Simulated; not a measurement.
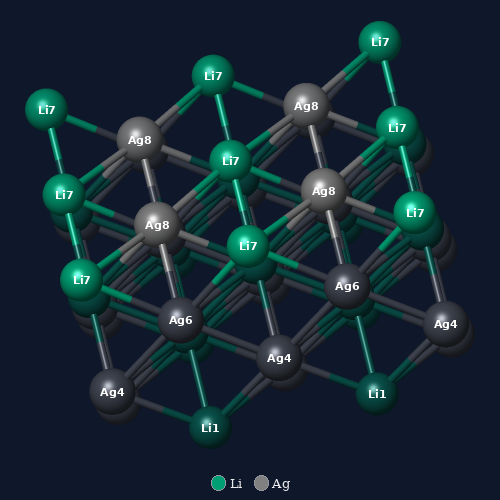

The system is CO on a LiAg(110) slab cut from the I4_1/amd phase, its upper half relaxed before the scan (8 atoms of substrate and one adsorbate in a 1 × 1 cell); the picture shows it without the atoms that are moved over the map. CO (O end down) is moved over the surface cell at a fixed height above a rigid substrate; the origin of the map has the adsorbate above Li7; the height is held at 2.70 Å. Places are given modulo a cell vector. The map is drawn in real space over the plane of the surface. The scan uses a 4 × 4 grid; 10 points were computed and 6 follow by symmetry. Energies: meV, counted from the lowest grid point. With one adsorbate in each 1 × 1 cell, its nearest image is 4.4 Å away, so neighbouring adsorbates interact. At a fixed height the lowest place need not be the adsorption site. The runs have no spin polarisation; a magnetic state may lie lower. The calculation used DFT PBE+D3(BJ), scalar-relativistic, plane waves, PAW. Settings: cutoff 420 eV, k-mesh 6×6×1, gaussian smearing 0.1 eV, no spin polarisation.

Range: position of O9 along the first surface vector from 0.00 to 0.75; position of O9 along the second surface vector from 0.00 to 0.75.

> What will the energy surface look like?

The lowest grid point is at the top site over a surface Li atom, (0/4, 0/4) of the cell vectors. The highest grid point, the top site over a surface Ag atom, (2/4, 2/4) of the cell vectors, lies 174 meV above the lowest.

```
second ↓, first →  0/4  1/4  2/4  3/4
              3/4   44   88  131   87
              2/4   83  126  174  126
              1/4   44   87  131   88
              0/4    0   47   90   47
```

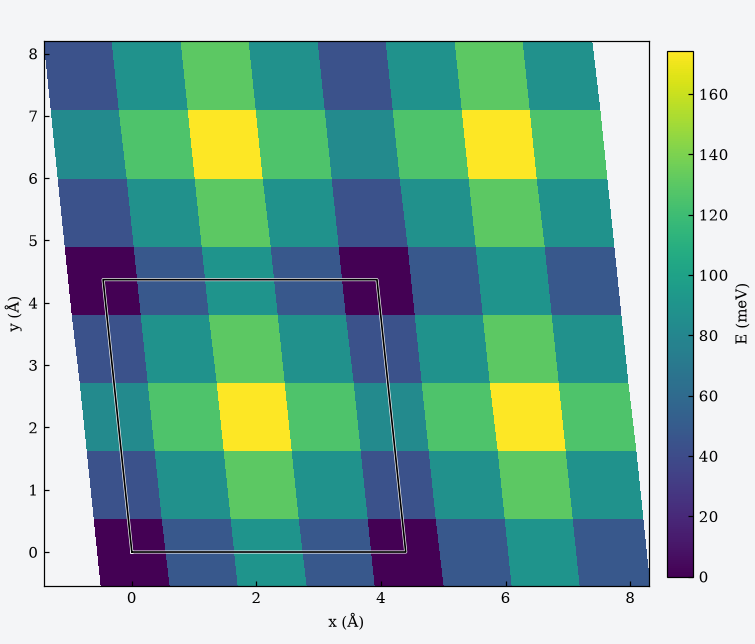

Drawn: one coloured cell a grid point, the outline of one cell of the 2 × 2 shown.

Each point was launched as `dft run input.yaml --threads 1 --pin off --max-ram 3072MiB --backend cpu --events-out ev --progress --plain --runs-dir out`. The whole map (10 points run) took 13 min on 1 thread of Arm Neoverse V1, on a shared host.
